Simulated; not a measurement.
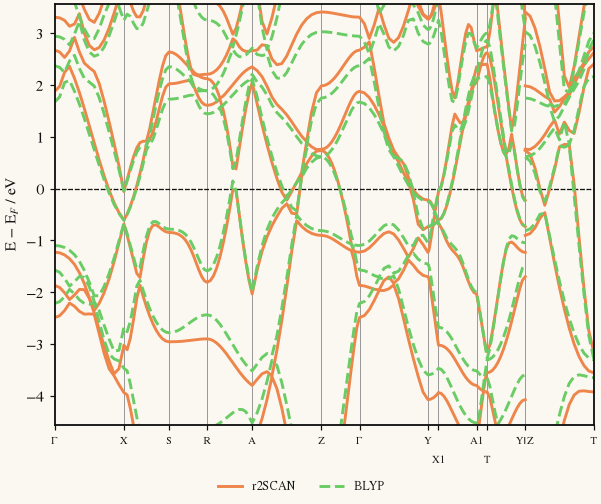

Band structures of TiSi, space group Cmmm, 2 atoms in the primitive cell (a = 2.79 Å, b = 2.79 Å, c = 3.80 Å, α = 90.00°, β = 90.00°, γ = 98.76°), by two methods on the same cell. Each is counted from its own Fermi level.

**What changes from one method to the other?**

Both give a metal. Levels within 1 eV of the Fermi level differ by 0.08 eV on average and by 0.27 eV at most (between Z and T). Filled levels 1 to 5 eV under it lie 0.27 eV deeper on average in r2SCAN than in BLYP.

Settings. r2SCAN: built-in PAW, no spin polarisation, no spin-orbit coupling, 6×6×4 k mesh, 500 eV cutoff, Fermi-Dirac smearing of 0.05 eV. BLYP: built-in PAW, no spin polarisation, no spin-orbit coupling, 6×6×4 k mesh, 420 eV cutoff, Fermi-Dirac smearing of 0.05 eV.

In reduced coordinates of the cell that was run, X is (0.434, 0.434, 0), S is (0, 0.5, 0), R is (0, 0.5, 0.5), A is (0.434, 0.434, 0.5), Z is (0, 0, 0.5), Y is (−0.5, 0.5, 0), X1 is (−0.434, 0.566, 0), A1 is (−0.434, 0.566, 0.5) and T is (−0.5, 0.5, 0.5). The cell is at 6 GPa in BLYP and −2 GPa in r2SCAN. The k mesh is coarse, so the values aren't converged. The PAW data sets were made with another functional. The cell comes from a database of computed structures, and whether it is the stable form of this composition wasn't checked.

Wall-clock times with 2 atoms in the input: BLYP band structure, 1.5 s; r2SCAN band structure, 3.2 s. They ran on 2 threads of Arm Neoverse V1. Launch command: `dft run input.yaml --threads 2 --pin off --max-ram 5632MiB --backend cpu --events-out ev --progress --plain --runs-dir out`. The times give a sense of scale, and aren't a controlled comparison. The hosts were shared with other jobs. The program was a development build.
